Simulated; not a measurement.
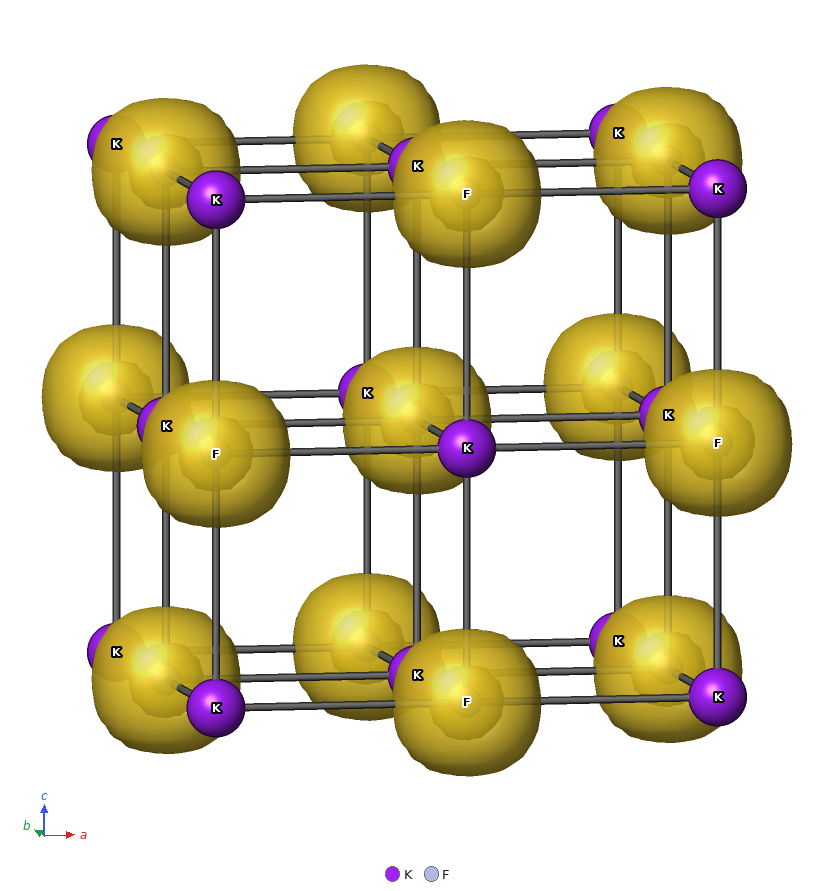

Figure. KF. Isosurface of the ELF at 0.75 (yellow), seen slightly off an axis. Core shells and regions of very low density are left out. Sticks mark near contacts.

Space group Fm-3m; changed on purpose from its base cell (strain -0.025 along x and y, -0.025 along z, atoms carried along); computed pressure about 2 GPa in this cell.

Level of theory: DFT r2SCAN, scalar-relativistic, plane waves, PAW.

In a PAW calculation such maps are meaningful between the atoms, not at the nuclei.

```
K F
1.0
     5.21333    0.00000    0.00000
     0.00000    5.21333    0.00000
     0.00000    0.00000    5.21333
K F
4 4
Direct
  0.00000 0.00000 0.00000
  0.50000 0.50000 0.00000
  0.50000 0.00000 0.50000
  0.00000 0.50000 0.50000
  0.50000 0.00000 0.00000
  0.00000 0.50000 0.00000
  0.00000 0.00000 0.50000
  0.50000 0.50000 0.50000
```

**Describe the localisation domains.**

The surface consists of four regions wrapped around F (the valence shell of each), counted in one cell of 8 atoms. Regions shared between cells count once. Profiles from the grid: K–F (2.61 Å): the ELF is about 0.05 at the midpoint: an ionic contact with no shared pair.

Cost: the r2SCAN single point behind this (2 atoms in its input) needed 2.8 s of wall time on one thread of Arm Neoverse V1, with a peak memory of 0.34 GiB. Command: `dft run input.yaml --threads 1 --pin off --max-ram 2560MiB --backend cpu --events-out ev --progress --plain --runs-dir out`. The host was shared, and the program was a development build.
